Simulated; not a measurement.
Start from this file.

```
CELL_PARAMETERS angstrom
3.59573 0.00000 0.00000
-1.79786 3.11399 0.00000
0.00000 0.00000 20.00923
ATOMIC_POSITIONS crystal
Gd 0.00000 0.00000 0.77051
Gd 0.33333 0.66667 0.89615
C 0.66667 0.33333 0.83333
Cl 0.00000 0.00000 0.00000
Gd 0.66667 0.33333 0.10385
Gd 0.00000 0.00000 0.22949
C 0.33333 0.66667 0.16667
Cl 0.66667 0.33333 0.33333
Gd 0.33333 0.66667 0.43718
Gd 0.66667 0.33333 0.56282
C 0.00000 0.00000 0.50000
Cl 0.33333 0.66667 0.66667
```

**Before looking at a picture, describe the arrangement of atoms.**

The compound is Gd$_{2}$CCl. Space group: R-3m (No. 166). Lattice: rhombohedral (trigonal R). There are 12 atoms in the cell: 6 Gd, 3 C, 3 Cl. Gd is coordinated by three C and three Cl in a distorted octahedral arrangement (2.43 Å to C, 2.94 Å to Cl). About every C there are six Gd in a distorted octahedral arrangement at 2.43 Å. Cl is coordinated by six Gd in a distorted octahedral arrangement at 2.94 Å. The bonds build a three-dimensional framework.

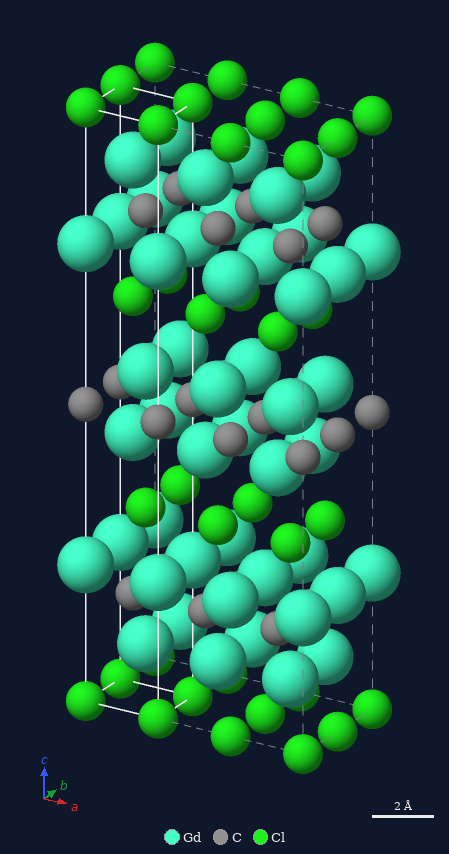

Spheres-only model, viewed slightly off an axis. The structure is repeated 3×2×1 times; solid lines mark one conventional unit cell. Colours: gadolinium teal, carbon grey, chlorine green.

Its origin is a structure listed in the Materials Project. The cell was then strained or its atoms displaced on purpose. It was run through an electronic-structure code as a DFT input.

At this level of theory the cell isn't at rest (compressed, at 9 GPa and force components up to 1.0 eV/Å), so its distances can differ from those at equilibrium, the more so the softer the solid.

The run behind this (4 atoms in its input) took 15 s of wall time on 2 threads of Intel Xeon 6975P-C (Granite Rapids), with a peak memory of 0.7 GiB. The command was `dft run input.yaml --threads 2 --pin off --max-ram 6144MiB --backend cpu --events-out ev --progress --plain --runs-dir out`. The host was shared with other jobs. The program was a development build.
